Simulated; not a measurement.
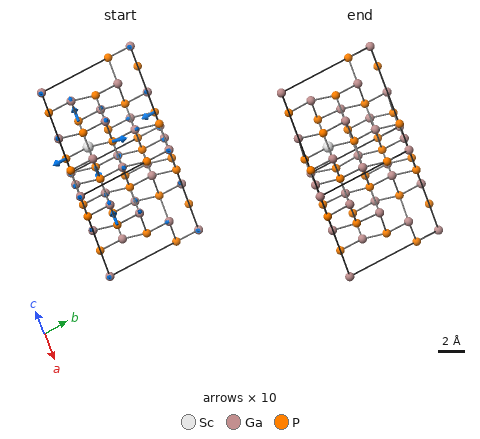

The structure of a defect cell of composition ScGa₁₅P₁₆ before (left) and after (right) a relaxation, at one scale. The blue arrows give the displacements, magnified 10 times.

Style: ball-and-stick. Shown: the cell of the calculation, from a free direction.

All numbers below come from an electronic-structure code, DFT PBEsol, scalar-relativistic, plane waves, PAW. Set-up: plane-wave cutoff 420 eV; k-point mesh 2 × 2 × 2; occupations gaussian; smearing width 0.02 eV; mesh shifted by (0.5, 0.5, 0.5); no spin polarisation; atoms relaxed in a fixed cell; force threshold 0.03 eV/Å; at most 40 steps.

Q: Summarise the run.

A: After 2 geometry steps the energy has fallen by 0.515 eV per cell of the calculation. The largest force component goes from 1.1 to 0.01 eV/Å. The largest moves, 0.14 Å, are those of P atoms. By element the largest moves are P 0.14 Å, Ga 0.04 Å. Sc stays in place. The lattice vectors keep their values. Among the contacts that change: P–Sc 2.355 → 2.497 Å, Ga–P 2.355 → 2.341 Å. Among the angles between lasting bonds that change: P–Ga–P 109.5° → 106.5°, Sc–P–Ga 109.5° → 106.8°, Ga–P–Ga 109.5° → 112.0°.

The PBEsol relaxation behind this (32 atoms in its input) needed 23 s of wall time on 8 threads of Arm Neoverse V1, with a peak memory of 1.5 GiB. Launch command: `dft run input.yaml --threads 8 --pin off --max-ram 16384MiB --backend cpu --events-out ev --progress --plain --runs-dir out`. The host was shared, and the program was a development build.
